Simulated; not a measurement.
## From Ir to Pt

System: Ir (Fm-3m, 1 atom in the cell).
Method of run A: DFT r2SCAN, scalar-relativistic, plane waves, PAW, no spin polarisation.
System of run B: Pt (Fm-3m, 1 atom in the cell).

On run A: The structure was made by swapping elements on the sites of another compound; it need not be a known phase. On run B: The structure derives from an entry of the Crystallography Open Database. Text and figures count atoms from 1; the logs count them from 0 in places.

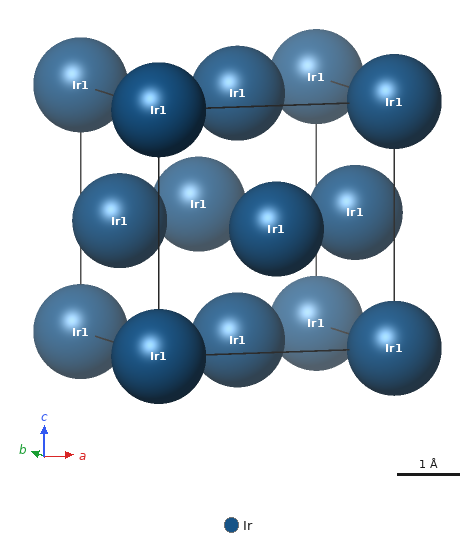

**Figure 1.** The structure (spheres-only view of the cell 4 times as large as that of the calculation, set on its symmetry axes, seen slightly off an axis; atoms are numbered from 1 in the order of the input). An atom can appear more than once, as a periodic image.

### The input, run A
```yaml
crystal:
  lattice:
    - [0.0, 2.0189070708, 2.0189070708]
    - [2.0189070708, 0.0, 2.0189070708]
    - [2.0189070708, 2.0189070708, 0.0]
  atoms:
    - { symbol: Ir, position: [0.0, 0.0, 0.0] }
basis:
  ecutwfc: 500
kpoints:
  mp_grid: { grid: [8, 8, 8] }
hamiltonian:
  xc: r2scan
scf:
  occupations: { method: gaussian, width: 0.1 }
output:
  forces: true
  stress: true
  eigenvalues: true
```

Command:
```bash
dft run input.yaml --threads 1 --pin off --max-ram 2560MiB --backend cpu --events-out ev --progress --plain --runs-dir out
```

Hardware: 1 thread of AMD EPYC (Zen 3), 32 GiB of memory available, shared host.

### Output, shortened to warnings, some set-up lines, iterations and results (run A)
```
Basis set: ecut = 500 eV, 411 PW (Γ), exchange–correlation on 96×96×96 points (64 copies of the dense FFT grid, shifted against one another)
Symmetry: 48 space group operations
k-points: 29 of 512
Initial density: superposition of atomic densities (neutral atoms: chi_scale 0, normalization atom), corrected by the library's trained network
[...]
SCF iter   1: F=—  HF=-11948.338624 eV  |F-HF|=—  |Δ(HF+E_count)|=         —  Δρ=1.40e-2  dr2=9.22e-3  dr2_τ=2.51e-2  ethr=1.77e-3  ⟨swp⟩=5.0  Hψ=2212  notcnv=0
SCF iter   2: F=—  HF=-11948.357632 eV  |F-HF|=—  |Δ(HF+E_count)|=   1.90e-2  Δρ=8.63e-3  dr2=3.23e-3  dr2_τ=3.99e-4  ethr=5.42e-5  ⟨swp⟩=2.4  Hψ=820  notcnv=0  defer=9
SCF iter   3: F=—  HF=-11948.358919 eV  |F-HF|=—  |Δ(HF+E_count)|=   1.29e-3  Δρ=6.19e-4  dr2=2.72e-5  dr2_τ=1.41e-5  ethr=1.90e-5  ⟨swp⟩=2.0  Hψ=507  notcnv=0  defer=9
SCF iter   4: F=—  HF=-11948.358950 eV  |F-HF|=—  |Δ(HF+E_count)|=   3.12e-5  Δρ=1.74e-4  dr2=2.36e-6  dr2_τ=4.62e-7  ethr=1.60e-7  ⟨swp⟩=2.1  Hψ=519  notcnv=0  defer=9
SCF iter   5: F=—  HF=-11948.358953 eV  |F-HF|=—  |Δ(HF+E_count)|=   3.08e-6  Δρ=8.00e-5  dr2=8.09e-7  dr2_τ=1.44e-7  ethr=1.39e-8  ⟨swp⟩=2.4  Hψ=572  notcnv=0  defer=9
SCF iter   6: F=-11948.358953 eV  HF=-11948.358953 eV  |F-HF|=1.02e-8  |Δ(HF+E_count)|=   2.40e-8  Δρ=1.01e-5  dr2=1.03e-8  dr2_τ=9.17e-10  ethr=5.88e-10  ⟨swp⟩=4.0  Hψ=1496  …
SCF 1 converged in 6 iterations: F = -11948.358953 eV  dr2 = 1.03e-8
SCF converged after 6 iterations
Free energy (F): -11948.358953 eV
Harris-Foulkes:  -11948.358953 eV  (|F-HF|=1.02e-8)
Internal energy: -11948.350821 eV  (E = F + TS)
E sigma→0 (E₀):  -11948.354887 eV
Entropy (-TS):   -0.008133 eV (-8.133 meV/atom)
Fermi energy:    21.076032 eV
--- Per-component energies (eV) ---
  E_band       = -166.929134
  E_kinetic    = 617.994280
  E_local      = -1239.598850  (includes V_loc(G=0)·N_el)
  E_nonlocal   = 73.794727
  E_hartree    = 464.764710
  E_xc         = -253.072818
  E_vxc        = -330.085467  (∫ρ·V_xc dr)
  E_paw        = -9249.264831  (= ΣΔE_a)
  E_vpaw       = -239.136722  (= ΣTr[D̂ρ^β])
  E_aug_tail   = -0.000018  (compensation charges beyond the density's cutoff)
  E_vtau       = 20.570867  (kinetic-family band-sum trace: ∫τ·v_τ [+ j·A + Jᵃ·Aᵃ] dr)
  E_ewald      = -2362.651126
  E_core_change = -0.316894  (= ΣΔE_core)
  E_smearing   = -0.008133  (= −TS)
  E_closure    = 0.000000  (closes the sum)
  Σ components = -11948.358953   (vs F -11948.358953, Δ=0.00e0)
--- Forces (eV/Å), atoms counted from 1 ---
  atom   1  Ir    -0.00000000     0.00000000     0.00000000
  max |Σ_I F_I| component: 3.18e-32 eV/Å
--- Stress (GPa, compression-positive) ---
      -37.190129       0.000000      -0.000000
        0.000000     -37.190129       0.000000
       -0.000000       0.000000     -37.190129
  P = ⅓ Tr σ = -37.1901 GPa (-371.901 kbar)
```

The input of run B differs as follows (lines with − go, lines with + come):
```diff
-    - [0.0, 2.0189070708, 2.0189070708]
-    - [2.0189070708, 0.0, 2.0189070708]
-    - [2.0189070708, 2.0189070708, 0.0]
+    - [0.0, 1.9579, 1.9579]
+    - [1.9579, 0.0, 1.9579]
+    - [1.9579, 1.9579, 0.0]
-    - { symbol: Ir, position: [0.0, 0.0, 0.0] }
+    - { symbol: Pt, position: [0.0, 0.0, 0.0] }
```

How does run B compare with run A?

The total energies belong to different systems, so their difference says nothing on which is more stable or more accurate. The pressure goes from −37.19 to 4.61 GPa. The volume per atom goes from 16.46 to 15.01 Å³. The number of SCF iterations is the same. The plane waves at Γ go from 411 to 339.

### Output, shortened to warnings, some set-up lines, iterations and results (run B)
```
Basis set: ecut = 500 eV, 339 PW (Γ), exchange–correlation on 96×96×96 points (64 copies of the dense FFT grid, shifted against one another)
Symmetry: 48 space group operations
k-points: 29 of 512
Initial density: superposition of atomic densities (neutral atoms: chi_scale 0, normalization atom), corrected by the library's trained network
[...]
SCF iter   1: F=—  HF=-12536.758411 eV  |F-HF|=—  |Δ(HF+E_count)|=         —  Δρ=1.03e-2  dr2=1.04e-2  dr2_τ=1.16e-2  ethr=1.77e-3  ⟨swp⟩=4.9  Hψ=2041  notcnv=0
SCF iter   2: F=—  HF=-12536.766305 eV  |F-HF|=—  |Δ(HF+E_count)|=   7.89e-3  Δρ=5.19e-3  dr2=2.16e-3  dr2_τ=3.60e-4  ethr=5.76e-5  ⟨swp⟩=2.6  Hψ=792  notcnv=0  defer=1
SCF iter   3: F=—  HF=-12536.766793 eV  |F-HF|=—  |Δ(HF+E_count)|=   4.87e-4  Δρ=8.55e-4  dr2=5.84e-5  dr2_τ=4.94e-6  ethr=1.20e-5  ⟨swp⟩=2.0  Hψ=512  notcnv=0  defer=1
SCF iter   4: F=—  HF=-12536.766824 eV  |F-HF|=—  |Δ(HF+E_count)|=   3.06e-5  Δρ=1.26e-4  dr2=1.75e-6  dr2_τ=2.66e-7  ethr=3.24e-7  ⟨swp⟩=2.0  Hψ=530  notcnv=0  defer=1
SCF iter   5: F=-12536.766824 eV  HF=-12536.766824 eV  |F-HF|=6.17e-8  |Δ(HF+E_count)|=   1.24e-7  Δρ=2.62e-5  dr2=3.76e-8  dr2_τ=8.58e-9  ethr=9.70e-9  ⟨swp⟩=2.6  Hψ=604  …
SCF iter   6: F=-12536.766824 eV  HF=-12536.766824 eV  |F-HF|=6.92e-9  |Δ(HF+E_count)|=   6.64e-8  Δρ=1.23e-5  dr2=1.05e-8  dr2_τ=9.49e-10  ethr=2.09e-10  ⟨swp⟩=2.6  Hψ=1339  …
SCF 1 converged in 6 iterations: F = -12536.766824 eV  dr2 = 1.05e-8
SCF converged after 6 iterations
Free energy (F): -12536.766824 eV
Harris-Foulkes:  -12536.766824 eV  (|F-HF|=6.92e-9)
Internal energy: -12536.758510 eV  (E = F + TS)
E sigma→0 (E₀):  -12536.762667 eV
Entropy (-TS):   -0.008314 eV (-8.314 meV/atom)
Fermi energy:    23.196554 eV
--- Per-component energies (eV) ---
  E_band       = -145.753895
  E_kinetic    = 638.241714
  E_local      = -1458.175682  (includes V_loc(G=0)·N_el)
  E_nonlocal   = 201.776351
  E_hartree    = 543.234013
  E_xc         = -250.475573
  E_vxc        = -338.065137  (∫ρ·V_xc dr)
  E_paw        = -9479.807970  (= ΣΔE_a)
  E_vpaw       = -297.590423  (= ΣTr[D̂ρ^β])
  E_aug_tail   = 0.000150  (compensation charges beyond the density's cutoff)
  E_vtau       = 21.588041  (kinetic-family band-sum trace: ∫τ·v_τ [+ j·A + Jᵃ·Aᵃ] dr)
  E_ewald      = -2731.320018
  E_core_change = -0.231494  (= ΣΔE_core)
  E_smearing   = -0.008314  (= −TS)
  E_closure    = 0.000000  (closes the sum)
  Σ components = -12536.766824   (vs F -12536.766824, Δ=0.00e0)
--- Forces (eV/Å), atoms counted from 1 ---
  atom   1  Pt    -0.00000000    -0.00000000     0.00000000
  max |Σ_I F_I| component: 2.16e-32 eV/Å
--- Stress (GPa, compression-positive) ---
        4.607185       0.000000      -0.000000
       -0.000000       4.607185       0.000000
        0.000000       0.000000       4.607185
  P = ⅓ Tr σ = 4.6072 GPa (46.072 kbar)
```

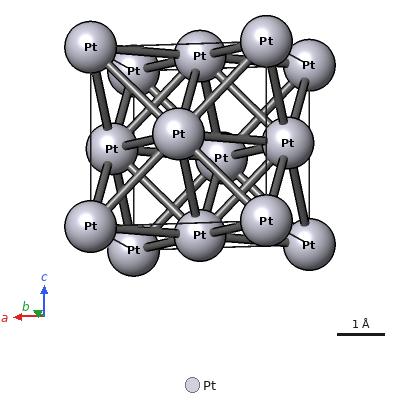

**Figure 2.** The input structure of run B (ball-and-stick view of the cell 4 times as large as that of the calculation, set on its symmetry axes, seen at an oblique angle). An atom can appear more than once, as a periodic image.

### The two runs side by side

```tsv
quantity	run A	run B
outcome	converged	converged
free energy per atom (eV)	−11948.3590	−12536.7668
energy per atom, smearing taken to zero (eV)	−11948.3549	−12536.7627
gap on the mesh (eV)	0.00	0.00
pressure (GPa)	−37.19	4.61
volume per atom (Å³)	16.46	15.01
largest force (eV/Å)	0.000	0.000
SCF iterations	6	6
irreducible k-points	29	29
plane waves at Γ	411	339
wall time (shared host)	1.2 s	1.2 s
```

For run A: Spin–orbit coupling is left out, which matters for Ir. The cell is under a tension of 37 GPa at this level, so it is not at its volume of zero pressure. For run B: Spin–orbit coupling is left out, which matters for Pt.
